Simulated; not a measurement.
System: C, space group Fd-3m (No. 227).

Input file:
```
crystal:
  lattice:
    - [0.0, 1.7751889319, 1.7751889319]
    - [1.7751889319, 0.0, 1.7751889319]
    - [1.7751889319, 1.7751889319, 0.0]
  atoms:
    - { symbol: C, position: [0.5, 0.5, 0.5] }
    - { symbol: C, position: [0.75, 0.75, 0.75] }
basis:
  ecutwfc: 420
kpoints:
  mp_grid: { grid: [12, 12, 12] }
hamiltonian:
  xc: pbe
scf:
  occupations: { method: fixed }
output:
  forces: true
  stress: true
  eigenvalues: true
elastic:
  mode: relaxed_ion
  stencil: two_point
```

Run as:
```bash
dft run input.yaml --threads 1 --pin off --max-ram 3072MiB --backend cpu --events-out ev --progress --plain --runs-dir out
```

Calculation: elastic stress-strain coefficients at zero temperature from small strains of the given cell, Voigt order xx yy zz yz xz xy, Cartesian axes of the cell vectors; plane waves with PAW datasets, Γ-centred k mesh. Level: PBE, no spin polarisation.

- wave cutoff: 420 eV
- k mesh: 12×12×12
- occupations: fixed
- ions: relaxed
- strain amplitude: 0.002

Predict the Young's modulus as a surface whose radius and colour give its value in each direction.

Over all directions E runs from 1054 to 1226 GPa, a ratio of 1.16. E is 1054 GPa along x, y and z alike, and 1226 GPa along the body diagonal x + y + z. The Hill averages are K = 461 GPa and G = 534 GPa, Poisson's ratio 0.08; K/G = 0.86.

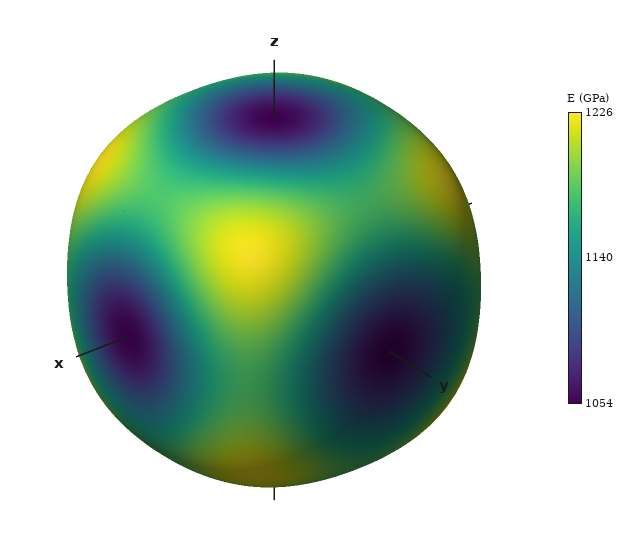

Time and hardware: the PBE elastic-constant run behind this (2 atoms in its input) took 5.5 s (wall time) on one thread of Intel Xeon 6975P-C (Granite Rapids), with a peak memory of 0.36 GiB. The host was shared with other jobs. The program was a development build.
